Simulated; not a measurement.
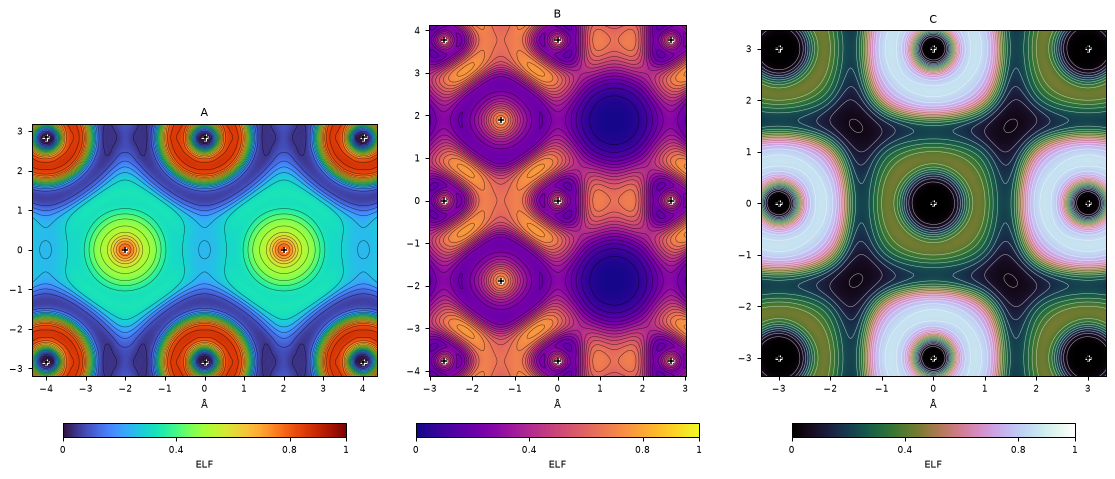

The electron localisation function of 3 systems, each on a plane through atoms (crosses mark nuclei in the plane).

Method: DFT PBE, scalar-relativistic, plane waves, PAW.

System 1: Si2Ni, the (101) plane of the conventional cell. Space group Fm-3m; changed on purpose from its base cell (volume × 0.94); computed pressure about 10 GPa in this cell; computed without spin polarisation.

```
CELL_PARAMETERS angstrom
5.33567 0.00000 0.00000
0.00000 5.33567 0.00000
0.00000 0.00000 5.33567
ATOMIC_POSITIONS crystal
Si 0.25000 0.25000 0.25000
Si 0.75000 0.75000 0.25000
Si 0.75000 0.25000 0.75000
Si 0.25000 0.75000 0.75000
Si 0.75000 0.25000 0.25000
Si 0.25000 0.75000 0.25000
Si 0.25000 0.25000 0.75000
Si 0.75000 0.75000 0.75000
Ni 0.00000 0.00000 0.00000
Ni 0.50000 0.50000 0.00000
Ni 0.50000 0.00000 0.50000
Ni 0.00000 0.50000 0.50000
```

System 2: SrHg, the (101) plane of the conventional cell. Space group Pm-3m.

```
CELL_PARAMETERS angstrom
4.01591 0.00000 0.00000
0.00000 4.01591 0.00000
0.00000 0.00000 4.01591
ATOMIC_POSITIONS crystal
Sr 0.50000 0.50000 0.50000
Hg 0.00000 0.00000 0.00000
```

System 3: PbS, the (001) plane of the conventional cell. Space group Fm-3m.

```
Pb S
1.0
     6.00884    0.00000    0.00000
     0.00000    6.00884    0.00000
     0.00000    0.00000    6.00884
Pb S
4 4
Direct
  0.00000 0.00000 0.00000
  0.50000 0.50000 0.00000
  0.50000 0.00000 0.50000
  0.00000 0.50000 0.50000
  0.50000 0.00000 0.00000
  0.00000 0.50000 0.00000
  0.00000 0.00000 0.50000
  0.50000 0.50000 0.50000
```

**Which map belongs to which system?**

Panel A is system 2, SrHg: the plane holds Sr and Hg. Sr–Hg (3.48 Å): the ELF is about 0.15 at the midpoint (no localised pair shows between them). Panel B is system 1, Si2Ni: the plane holds Si and Ni. Si–Ni (2.31 Å): the ELF peaks at about 0.75 in the valence shell of Si, 0.9 Å from its nucleus, and is about 0.50 at the midpoint. Panel C is system 3, PbS: the plane holds Pb and S. Pb–S (3.00 Å): the ELF peaks at about 0.85 in the valence shell of S, 0.8 Å from its nucleus, and drops to about 0.20 between the two atoms.

Wall-clock times: PBE single point (3 atoms), 6.4 s; PBE cell relaxation (2 runs, 2 atoms), 13 to 18 s each. They ran on one thread of Arm Neoverse V1 (where recorded). Launch command: `dft run input.yaml --threads 1 --pin off --max-ram 2560MiB --backend cpu --events-out ev --progress --plain --runs-dir out`. Each time covers all that its run computed. Some hosts were shared, and the program was a development build.
